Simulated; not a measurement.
## Field-gradient calculation, with input and output: V2O3 (part 1 of 2)

The run: field-gradient calculation of V2O3 (C2/c, 10 atoms in the cell). Method and program: DFT, PBEsol, plane-wave PAW, default files, scalar-relativistic, frozen cores, spin-polarised.

It belongs to a series of runs on one base structure; here: functional PBEsol at the relaxed positions. Figures and captions count atoms from 1; the log counts them from 0 in places.

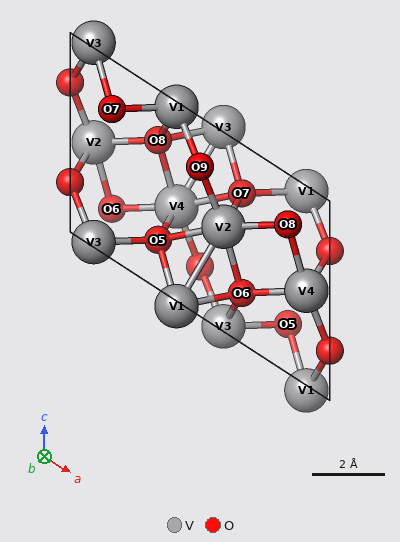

*The input geometry (ball-and-stick view of the cell 2 times as large as that of the calculation, set on its symmetry axes, along the b axis; atoms are numbered from 1 in the order of the input).*

Near neighbours in the crystal (not all of them lie inside the picture): V has 6 O at 1.97 to 2.08 Å and 1 V at 2.57 Å; O has 4 V at 1.97 to 2.08 Å.

Key numbers

- outcome: converged
- space group (tolerance 0.01 Å): C2/c (15)
- electrons treated: 88
- free energy: −14914.0607 eV
- Fermi energy: 12.879 eV
- net moment of the cell: 4.49 μB
- integrated absolute moment: 4.69 μB
- pressure: −13.63 GPa
- field gradient V_zz (10²¹ V/m²): V −1.69, V −1.69, V −1.69, V −1.69, O −3.72, O −3.72, O −3.72, O −3.72 (the first 8 of 10 sites)
- largest force (length of the vector), held atoms and coordinates included: 0.112 eV/Å
- hardware: 4 threads of Intel Xeon (Sapphire Rapids), 64 GiB of memory available, shared host
- wall time: 38 s (CPU time 2.4 min)
- peak memory: 1.6 GiB

Remarks

The electronic state found may not be the lowest one. The program warns: another magnetic order may lie lower; the PAW datasets were made with another functional.

The input
```yaml
crystal:
  lattice:
    - [4.3048149301, -2.50135, 0.0]
    - [4.3048149301, 2.50135, 0.0]
    - [-3.0175869692, 0.0, 4.6498625351]
  atoms:
    - { symbol: V, position: [0.1610693378, 0.6581840457, 0.9742937557], spin: 2.0 }
    - { symbol: V, position: [0.3418159543, 0.8389306622, 0.5257062443], spin: 2.0 }
    - { symbol: V, position: [0.8389306622, 0.3418159543, 0.0257062443], spin: 2.0 }
    - { symbol: V, position: [0.6581840457, 0.1610693378, 0.4742937557], spin: 2.0 }
    - { symbol: O, position: [0.9256187, 0.7518173698, 0.2471659232] }
    - { symbol: O, position: [0.2481826302, 0.0743813, 0.2528340768] }
    - { symbol: O, position: [0.0743813, 0.2481826302, 0.7528340768] }
    - { symbol: O, position: [0.7518173698, 0.9256187, 0.7471659232] }
    - { symbol: O, position: [0.4278903575, 0.5721096425, 0.75] }
    - { symbol: O, position: [0.5721096425, 0.4278903575, 0.25] }
magnetization:
  spin_polarized: true
kpoints:
  mp_grid: { grid: [9, 9, 8] }
scf:
  occupations: { method: fermi_dirac, width: 0.05 }
hamiltonian:
  xc: pbesol
  pseudopotentials: { kind: paw, frozen_core: stored }
output:
  forces: true
  stress: true
  populations: true
  efg: { quadrupole_moments_barn: { V: -0.052, O: -0.02558 } }
```

Command:
```bash
dft run input.yaml --threads 4 --pin off --max-ram 8192MiB --backend cpu --events-out ev --progress --plain --runs-dir out
```

What the program printed
```
Warning: [file] the record states the generating functional pbe (its physics header spells it `PBE`), which answers neither for hamiltonian.xc's functional nor for the pbesol family's, and the run keeps its frozen core as the file was made (hamiltonian.pseudopotentials.frozen_core says where one is remade) — results may be inconsistent (PPs are generated against a specific XC)
Warning: [file] the record states the generating functional pbe (its physics header spells it `PBE`), which answers neither for hamiltonian.xc's functional nor for the pbesol family's, and the run keeps its frozen core as the file was made (hamiltonian.pseudopotentials.frozen_core says where one is remade) — results may be inconsistent (PPs are generated against a specific XC)
Engine: dft, x86_64-unknown-linux-gnu
Pseudopotentials: kind: paw
Pseudopotential: V, paw, valence charge 13, recommended cutoff 420 eV (normal), V.paw
Pseudopotential: O, paw, valence charge 6, recommended cutoff 420 eV (normal), O.paw
Functional definition: PBEsol
  exchange = pbesol_x
  correlation = pbesol_c
Crystal: 10 atoms, lattice volume = 100.138 Å³
Basis set: ecut = 420 eV, 1965 PW (Γ), exchange–correlation on 72×72×80 points (8 copies of the dense FFT grid, shifted against one another)
Bands: 58, of which v1, the nominal top of the filled ones, is band 44 counted from 1 (43 counted from 0)
Symmetry: 4 space group operations
Space group: C2/c (ITA 15), of the structure as read, at distance tolerance 4.6e-5 Å
Magnetic group: BNS 15.85 (UNI 92), of the structure as read, at distance tolerance 4.6e-5 Å
k-points: 185 of 648
Non-local potential: V, projectors of the file, l = 0: 3, l = 1: 2, l = 2: 3, l = 3: 1
Non-local potential: O, projectors of the file, l = 0: 2, l = 1: 2, l = 2: 1
PAW form: soft (Blöchl's): semilocal exchange-correlation on the pseudo side does not see the compensation charge
PAW frozen core: V, as the file was generated: the input asks for it (`frozen_core: stored`)
PAW frozen core: O, as the file was generated: the input asks for it (`frozen_core: stored`)
PAW one-centre angular grid: V, 590 points (default); XC on 64 Gauss nodes
PAW one-centre angular grid: O, 110 points (default); XC on 64 Gauss nodes
Initial density: superposition of atomic densities (chi_scale 0.1, normalization cell, long waves kept (reshape's long-wave potential 0.00 eV rms))
Starting moments: Σ|m| = 8 μB on 4 of 10 sites
Initial wavefunctions: pseudopotential atomic-orbital guess
Functional: x = pbesol(κ = 0.804, μ = 0.12345679012345678), c = pbesol(β = 0.046)
SCF iter   1: F=—  HF=-14913.019417 eV  |F-HF|=—  |Δ(HF+E_count)|=         —  Δρ=6.13e-2 (↑3.87e-2 ↓6.13e-2)  dr2=3.90e0  dr2_m=1.43e0  M=4.692 μB ∫|m|=5.133 μB  β_m=0.30  ethr=3.10e-3  ⟨swp⟩=6.4  Hψ=74606  notcnv=0  defer=3
Mixer restart at iter 1: flushing history
preconditioner: auto → Kerker (q_TF=auto, 2.670 Å⁻¹)  [metal: Δε(μ)=0.002 eV  Ē_g=9.714 eV  σ=0.050 eV  W_gap=0.01  n_scr=30 (ndim 8)  ℏωp=27.8 eV  f_vac=0.000  D(μ)=4.49/eV (n_scr^D=38)]
spin=Collinear: Kerker preconditioning applied to the charge; magnetization (m = ρ↑ − ρ↓) channel mixes plain (no charge-response kernel on spin).
SCF iter   2: F=—  HF=-14913.819668 eV  |F-HF|=—  |Δ(HF+E_count)|=   8.00e-1  Δρ=4.39e-2 (↑2.87e-2 ↓4.39e-2)  dr2=2.17e0  dr2_m=8.08e-1  M=4.634 μB ∫|m|=5.018 μB  β_m=0.65  ethr=3.10e-3  ⟨swp⟩=2.0  Hψ=28029  notcnv=0  defer=1216
SCF iter   3: F=—  HF=-14914.128523 eV  |F-HF|=—  |Δ(HF+E_count)|=   3.09e-1  Δρ=7.50e-3 (↑6.08e-3 ↓7.50e-3)  dr2=3.43e-1  dr2_m=2.99e-3  M=4.533 μB ∫|m|=4.787 μB  β_m=0.68  ethr=2.47e-3  ⟨swp⟩=2.0  Hψ=32801  notcnv=0  defer=1216
SCF iter   4: F=—  HF=-14914.042703 eV  |F-HF|=—  |Δ(HF+E_count)|=   8.58e-2  Δρ=4.45e-3 (↑4.45e-3 ↓3.94e-3)  dr2=8.55e-2  dr2_m=1.15e-3  M=4.490 μB ∫|m|=4.699 μB  β_m=0.84  ethr=3.90e-4  ⟨swp⟩=2.6  Hψ=35460  notcnv=0  defer=1229
SCF iter   5: F=—  HF=-14914.058910 eV  |F-HF|=—  |Δ(HF+E_count)|=   1.62e-2  Δρ=1.13e-3 (↑1.13e-3 ↓1.12e-3)  dr2=6.04e-3  dr2_m=3.80e-5  M=4.486 μB ∫|m|=4.682 μB  β_m=0.92  ethr=9.71e-5  ⟨swp⟩=2.0  Hψ=35034  notcnv=0  defer=1225
SCF iter   6: F=—  HF=-14914.060336 eV  |F-HF|=—  |Δ(HF+E_count)|=   1.43e-3  Δρ=8.87e-4 (↑8.87e-4 ↓6.08e-4)  dr2=1.87e-3  dr2_m=6.01e-5  M=4.492 μB ∫|m|=4.692 μB  β_m=0.90  ethr=6.87e-6  ⟨swp⟩=3.0  Hψ=40471  notcnv=0  defer=1225
SCF iter   7: F=—  HF=-14914.060619 eV  |F-HF|=—  |Δ(HF+E_count)|=   2.82e-4  Δρ=4.63e-4 (↑4.63e-4 ↓3.81e-4)  dr2=6.57e-4  dr2_m=4.94e-6  M=4.491 μB ∫|m|=4.691 μB  β_m=0.91  ethr=2.13e-6  ⟨swp⟩=2.0  Hψ=31322  notcnv=0  defer=1225
SCF iter   8: F=—  HF=-14914.060687 eV  |F-HF|=—  |Δ(HF+E_count)|=   6.79e-5  Δρ=1.73e-4 (↑1.73e-4 ↓1.59e-4)  dr2=9.63e-5  dr2_m=6.01e-7  M=4.490 μB ∫|m|=4.690 μB  β_m=0.86  ethr=7.47e-7  ⟨swp⟩=2.0  Hψ=30875  notcnv=0  defer=1225
SCF iter   9: F=—  HF=-14914.060699 eV  |F-HF|=—  |Δ(HF+E_count)|=   1.27e-5  Δρ=6.41e-5 (↑6.41e-5 ↓4.97e-5)  dr2=9.74e-6  dr2_m=1.75e-7  M=4.489 μB ∫|m|=4.689 μB  β_m=0.93  ethr=1.09e-7  ⟨swp⟩=2.0  Hψ=31538  notcnv=0  defer=1225
SCF iter  10: F=—  HF=-14914.060705 eV  |F-HF|=—  |Δ(HF+E_count)|=   6.23e-6  Δρ=3.17e-5 (↑3.17e-5 ↓1.62e-5)  dr2=1.99e-6  dr2_m=7.58e-8  M=4.489 μB ∫|m|=4.689 μB  β_m=0.97  ethr=1.11e-8  ⟨swp⟩=2.0  Hψ=27657  notcnv=0  defer=1225
SCF iter  11: F=—  HF=-14914.060705 eV  |F-HF|=—  |Δ(HF+E_count)|=   4.35e-8  Δρ=8.60e-6 (↑8.60e-6 ↓7.60e-6)  dr2=2.33e-7  dr2_m=2.29e-9  M=4.489 μB ∫|m|=4.689 μB  β_m=0.92  ethr=2.26e-9  ⟨swp⟩=2.3  Hψ=36335  notcnv=0  defer=1225
SCF iter  12: F=—  HF=-14914.060705 eV  |F-HF|=—  |Δ(HF+E_count)|=   1.09e-8  Δρ=1.48e-6 (↑1.48e-6 ↓1.43e-6)  dr2=7.10e-9  dr2_m=2.00e-10  M=4.489 μB ∫|m|=4.689 μB  β_m=0.96  ethr=2.65e-10  ⟨swp⟩=2.0  Hψ=29332  notcnv=0  defer=1225
SCF iter  13: F=-14914.060705 eV  HF=-14914.060705 eV  |F-HF|=0.00e0  |Δ(HF+E_count)|=   1.07e-9  Δρ=2.24e-7 (↑2.24e-7 ↓1.90e-7)  dr2=1.19e-10  dr2_m=7.72e-12  M=4.489 μB ∫|m|=4.689 μB  ethr=8.06e-12  ⟨swp⟩=7.0  Hψ=66063  notcnv=0
SCF 1 converged in 13 iterations: F = -14914.060705 eV  dr2 = 1.19e-10
  greatest PAW one-centre occupation: 1.000 electrons in one spin orbital (limit 2), on the V atom at site 3 (counted from 0), in its partial waves of l = 0
```

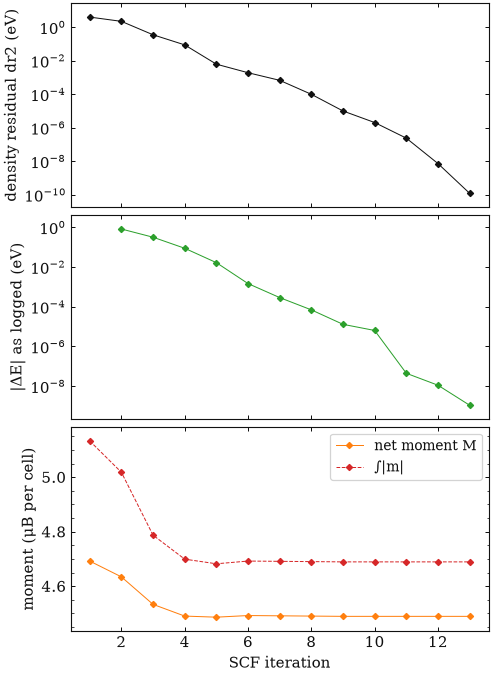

*Convergence of the self-consistent field: density residual dr2, size of the energy change and magnetic moment against the SCF iteration.*

The residual falls at every step. The net moment goes from 4.7 to 4.5 μB per cell.

```
WARN: an SCF from antiferromagnetic starting moments (-2.00, -2.00, 2.00, 2.00, 0.00, 0.00, 0.00, 0.00, 0.00, 0.00 Bohr magnetons, atom by atom) was not made, by what the run has read of turns of its moments that order reads lower: the deck asks for what bars it, or types moments that do (magnetization.spin_polarized, in the input reference, names some of the keys), or the run goes by scf.lower_state_search: light, the default, which as a rule tries one only behind a close that has lost an order of both signs, or on which an open d or half-filled 4f shell of a PAW file has lost a moment that was set nearer to Hund's than to what is left; or, under a Hubbard U, one that names an f shell that the input leaves bare beside given moments, or a larger moment for a shell of low spin that is given one. standard, with a start from the atoms, tries one behind each close (in a relaxation, ahead of its steps or at their end). To set out from that order, type those moments (crystal.atoms[].spin; where shells were raised to Hund's moment, beside crystal.symmetry.detect: false) under scf.lower_state_search: light. The bands of the close that named these starting moments, or of the one ahead of a search that led to it (under cold or Methfessel-Paxton smearing those of the Gaussian ahead of it) read a cost of -17.13 meV for the turn to them, carried on from a small turn (-17.13 by the pairs of d shells alone)
SCF converged after 13 iterations
Magnetization: 4.4891 μB (46.2446 up, 41.7554 down)
Absolute magnetization: 4.6914 μB (∫|ρ↑−ρ↓|, with the PAW one-centre terms)
Spin contamination: 0.0784 ħ² per cell (⟨S²⟩ above its minimum at these occupations)
Per-site moments (μB) at R_I (Å): [(0.8521258924147118, 0.8120051328958422), (0.8521258924147119, 0.8120051328958421), (0.8521258924147121, 0.8120051328958423), (0.8521258924147121, 0.8120051328958423), (-0.007177835635406198, 0.8120051328958423), (-0.0071778356354060165, 0.8120051328958423), (-0.007177835635406053, 0.8120051328958422), (-0.007177835635405943, 0.8120051328958421), (-0.010361127458243054, 0.8233124642766433), (-0.01036112745824324, 0.8233124642766433)]
Free energy (F): -14914.060705 eV
Harris-Foulkes:  -14914.060705 eV  (|F-HF|=0.00e0)
Internal energy: -14914.025805 eV  (E = F + TS)
E sigma→0 (E₀):  -14914.043255 eV
Entropy (-TS):   -0.034900 eV (-3.490 meV/atom)
Fermi energy:    12.878730 eV
--- Per-component energies (eV) ---
  E_band       = -759.928961
  E_kinetic    = 2383.936966
  E_local      = -6145.921872  (includes V_loc(G=0)·N_el)
  E_nonlocal   = 100.372388
  E_hartree    = 2557.052065
  E_xc         = -951.260394
  E_vxc        = -1215.617525  (∫ρ·V_xc dr)
  E_paw        = -5256.250941  (= ΣΔE_a)
  E_vpaw       = -996.818810  (= ΣTr[D̂ρ^β])
  E_aug_tail   = 0.015767  (compensation charges beyond the density's cutoff)
  E_ewald      = -7601.969785
  E_smearing   = -0.034900  (= −TS)
  E_closure    = -0.000000  (closes the sum)
  Σ components = -14914.060705   (vs F -14914.060705, Δ=0.00e0)
```
